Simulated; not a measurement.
**Geometry relaxation, with input and output: Si (part 1 of 2)**

- system: Si (slab, 4 atoms in the cell)
- method: DFT PBE, scalar-relativistic, plane waves, PAW, PAW set soft_1, no spin polarisation

The structure derives from an entry of the Crystallography Open Database. The input holds or restrains some coordinates. Figures and captions count atoms from 1; the log counts them from 0 in places.

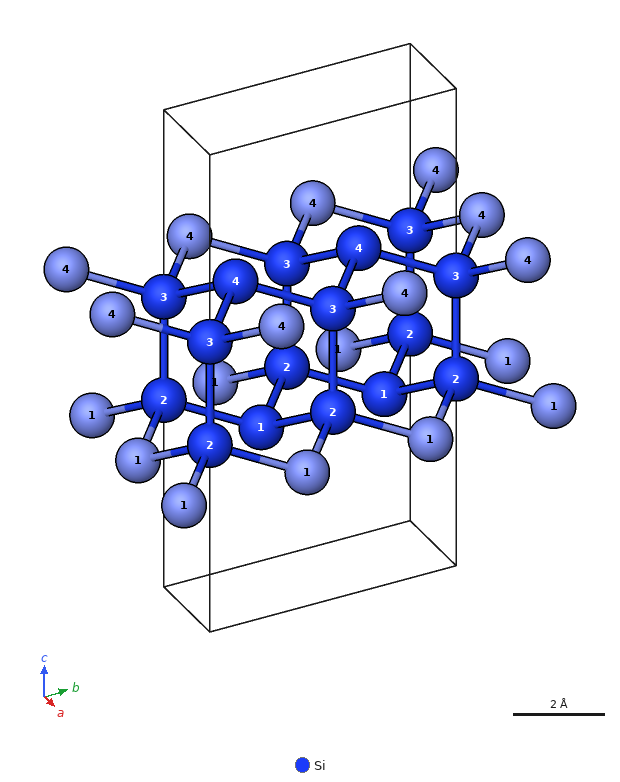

Fig. 1: The starting structure (ball-and-stick view of the 1 × 2 repeat of the cell, with the vacuum cut short, seen slightly off an axis; neighbours outside the cell are drawn fainter; atoms are numbered from 1 in the order of the input). An atom can appear more than once, as a periodic image. Near neighbours in the periodic cell (some may lie outside the picture): Si has 3 Si at 2.37 Å; Si has 4 Si at 2.37 Å.

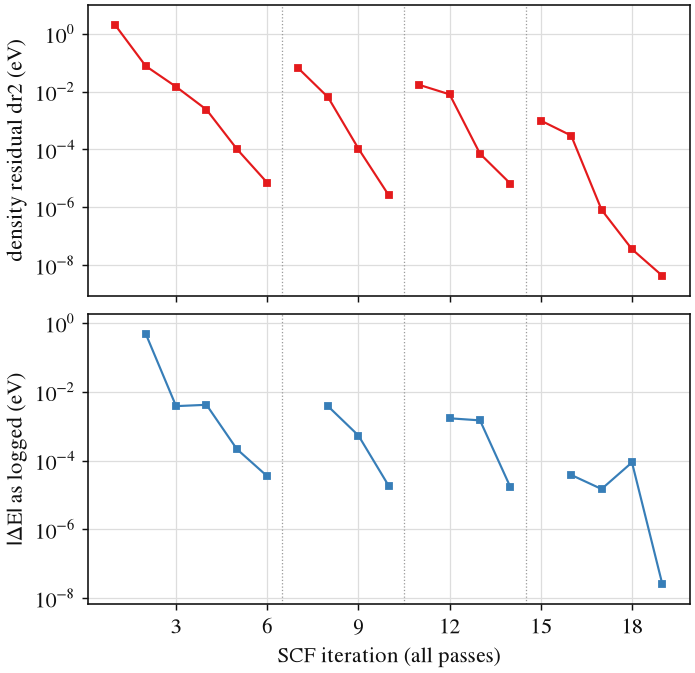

Fig. 2: Convergence of the self-consistent field: density residual dr2 and size of the energy change against the SCF iteration. The dotted lines part the SCF passes of the relaxation: geometry steps, rejected trials and re-solves on a re-selected basis. The passes take 6, 4, 4 and 5 iterations.

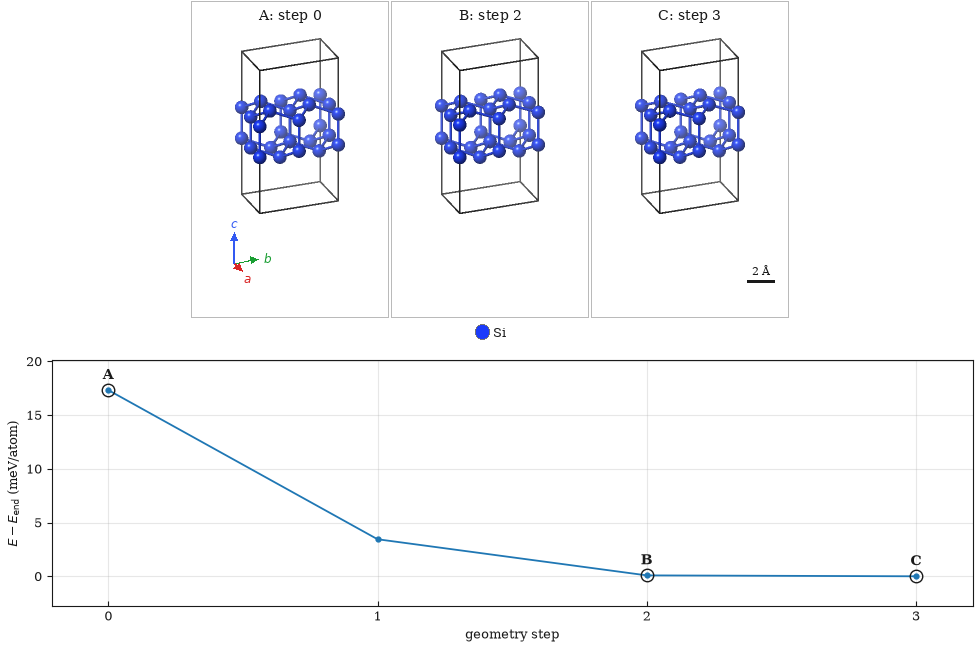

Fig. 3: Frames of the restrained relaxation (ball-and-stick view of the 2 × 2 repeat of the cell, with the vacuum cut short, seen slightly off an axis) above the curves, on which the letters mark them (the first geometry is step 0 here and step 1 in the log).

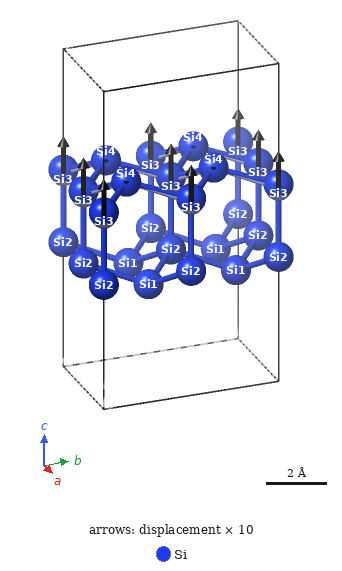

Fig. 4: Start (faint) and end (solid) with the displacements as black arrows, magnified 10 times (ball-and-stick view of the 2 × 2 repeat of the cell, with the vacuum cut short, seen slightly off an axis). Over 3 geometry steps the energy falls by 17.3 meV per atom. The largest force component left free by the constraints goes from 1.1 to 0.0011 eV/Å. Si3 moves most: 0.13 Å. The cell stays as it was. Among the contacts that change: Si2–Si3 2.368 → 2.497 Å, Si3–Si4 2.368 → 2.326 Å. Among the angles that change: Si2–Si3–Si4 109.5° → 106.3°, Si4–Si3–Si4 109.5° → 112.5°. (Atoms are counted from 1 in the order of the input.)

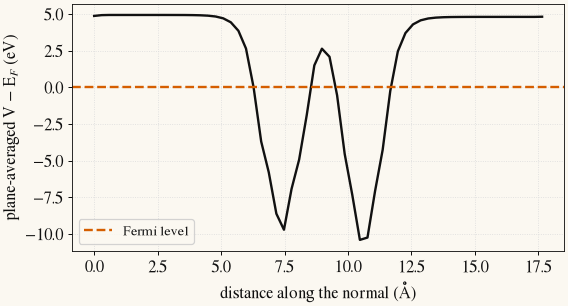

Fig. 5: Plane average of the electrostatic potential energy of an electron across the cell, from the Fermi level. The vacuum level lies 4.81 eV above the Fermi level on the upper side and 4.94 eV on the lower.

These pictures come from the run below.

The input:
```yaml
crystal:
  lattice:
    - [3.8675355481, 0.0, 0.0]
    - [-1.9337677741, 3.3493840347, 0.0]
    - [0.0, 0.0, 17.9472869396]
  atoms:
    - { symbol: Si, position: [0.3333333333, 0.6666666667, 0.3900310963] }
    - { symbol: Si, position: [0.0, 0.0, 0.4340186578] }
    - { symbol: Si, position: [0.0, 0.0, 0.5659813422] }
    - { symbol: Si, position: [0.6666666667, 0.3333333333, 0.6099689037] }
basis:
  ecutwfc: 420
kpoints:
  mp_grid: { grid: [9, 9, 1] }
hamiltonian:
  xc: pbe
  pseudopotentials: { kind: paw, paw: { folder: soft_1 } }
scf:
  occupations: { method: gaussian, width: 0.05 }
output:
  forces: true
  eigenvalues: true
relax:
  adjacent_minimum: "off"
  f_tol: 0.03
  max_steps: 50
  constraints: [{ sites: [0, 1] }]
efield:
  axis: 3
  dipole_correction: true
  ramp_width: 0.04
```

Command:
```bash
dft run input.yaml --threads 1 --pin off --max-ram 3072MiB --backend cpu --events-out ev --progress --plain --runs-dir out
```

The program's output:
```
Engine: dft, aarch64-unknown-linux-gnu
Pseudopotentials: kind: paw
Pseudopotential: Si, paw, valence charge 4, recommended cutoff 420 eV (normal), [file]
Functional definition: PBE
  parameter kappa = 0.804
  parameter beta = 0.06672455060314922
  exchange = pbe_x(kappa = kappa, mu = beta*pi^2/3)
  correlation = pbe_c(beta = beta)
Crystal: 4 atoms, lattice volume = 232.487 Å³
Basis set: ecut = 420 eV, 4583 PW (Γ), exchange–correlation on 54×54×240 points (8 copies of the dense FFT grid, shifted against one another)
Bands: 12, of which v1, the nominal top of the filled ones, is band 8 counted from 1 (7 counted from 0)
Symmetry: 6 space group operations
k-points: 12 of 81 (time reversal used)
Non-local potential: Si, projectors of the file, l = 0: 2, l = 1: 2, l = 2: 1
PAW form: soft (Blöchl's): semilocal exchange-correlation on the pseudo side does not see the compensation charge
PAW one-centre angular grid: Si, 110 points (default); XC on 64 Gauss nodes
Initial density: superposition of atomic densities (neutral atoms: chi_scale 0, normalization atom)
Initial wavefunctions: pseudopotential atomic-orbital guess
Functional: x = pbe(κ = 0.804, μ = 0.2195149727645171), c = pbe(β = 0.06672455060314922)
SCF iter   1: F=—  HF=-2541.595791 eV  |F-HF|=—  |Δ(HF+E_count)|=         —  Δρ=2.45e-2  dr2=1.97e0  ethr=3.10e-3  p=0.000 e·Å  D=7.96e-15 V/Å  ΔV_dip=-0.00 eV  dr2_dipole=3.94e-9  V_vac-E_F(+/−)=6.18/6.18 eV  ⟨swp⟩=10.0  Hψ=1434  notcnv=0
efield: sawtooth ramp at fractional position 0.9800 (placed from the atoms, in the widest stretch of the axis that holds none; the zero of the levels goes with the place), width 0.0400; the density the first Hamiltonian is built on has a dipole p = 0.000 e·Å; the dipole correction subtracts the counter field D = 7.96e-15 V/Å, which shifts the + side's vacuum level by -0.00 eV against the − side's; the planar-averaged density in the ramp window peaks in size at 3.5e-8 e/Å³
preconditioner: auto → LDOS  [insulator: Δε(μ)=0.105 eV  Ē_g=7.297 eV  σ=0.050 eV  W_gap=0.66  n_scr=8 (ndim 8)  ℏωp=9.7 eV  f_vac=0.517  D(μ)=1.61/eV (n_scr^D=6)  ε∞_Penn≈2.8  β→1.0]
SCF iter   2: F=—  HF=-2541.104850 eV  |F-HF|=—  |Δ(HF+E_count)|=   4.91e-1  Δρ=5.69e-3  dr2=7.67e-2  ethr=3.10e-3  p=-0.000 e·Å  D=-1.66e-4 V/Å  ΔV_dip=0.00 eV  dr2_dipole=6.30e-6  V_vac-E_F(+/−)=4.98/4.98 eV  ⟨swp⟩=3.2  Hψ=422  notcnv=0
SCF iter   3: F=—  HF=-2541.108689 eV  |F-HF|=—  |Δ(HF+E_count)|=   3.84e-3  Δρ=1.53e-3  dr2=1.47e-2  ethr=4.79e-4  p=0.000 e·Å  D=1.90e-4 V/Å  ΔV_dip=-0.00 eV  dr2_dipole=1.44e-5  V_vac-E_F(+/−)=4.95/4.95 eV  ⟨swp⟩=3.0  Hψ=318  notcnv=0
SCF iter   4: F=—  HF=-2541.104492 eV  |F-HF|=—  |Δ(HF+E_count)|=   4.20e-3  Δρ=4.25e-4  dr2=2.38e-3  ethr=9.20e-5  p=-0.000 e·Å  D=-4.52e-6 V/Å  ΔV_dip=0.00 eV  dr2_dipole=1.25e-9  V_vac-E_F(+/−)=4.92/4.92 eV  ⟨swp⟩=2.5  Hψ=281  notcnv=0
SCF iter   5: F=—  HF=-2541.104276 eV  |F-HF|=—  |Δ(HF+E_count)|=   2.16e-4  Δρ=1.68e-4  dr2=1.04e-4  ethr=1.49e-5  p=-0.000 e·Å  D=-5.48e-6 V/Å  ΔV_dip=0.00 eV  dr2_dipole=1.42e-8  V_vac-E_F(+/−)=4.87/4.87 eV  ⟨swp⟩=1.8  Hψ=207  notcnv=0
SCF iter   6: F=-2541.104311 eV  HF=-2541.104312 eV  |F-HF|=5.23e-7  |Δ(HF+E_count)|=   3.51e-5  Δρ=4.31e-5  dr2=7.08e-6  ethr=1.41e-7  p=0.000 e·Å  D=4.44e-6 V/Å  ΔV_dip=-0.00 eV  dr2_dipole=2.68e-9  V_vac-E_F(+/−)=4.85/4.85 eV  ⟨swp⟩=7.4  Hψ=1079  notcnv=0
SCF 1 converged in 6 iterations: F = -2541.104311 eV  dr2 = 7.08e-6
  greatest PAW one-centre occupation: 0.659 electrons in one spin orbital (limit 2), on the Si atom at site 3 (counted from 0), in its partial waves of l = 0
relax step   1: F+E_penalty+E_count = -2541.10431106 eV  Δ(F+E_penalty+E_count) = +0.000e0 eV  max|allowed force component| = 1.120e0 eV/Å  Δτ_max = 0.0000 Å  (6 SCF iters, dr2 threshold 2.25e-5 eV, accepted)
Initial density: handed on by an earlier stage of this run
Initial wavefunctions: those handed on with the density
iter 1 solved again at ethr=4.64e-4 eV; its pass at ethr=3.10e-3 eV (dr2=7.42e-2 eV) is discarded
```

A run of the PBE relaxation behind this (4 atoms in its input) took 4.7 s on one thread of AMD EPYC 9R45 (Zen 5), with a peak memory of 0.43 GiB. The host was shared, so the time is rough. The program was a development build.
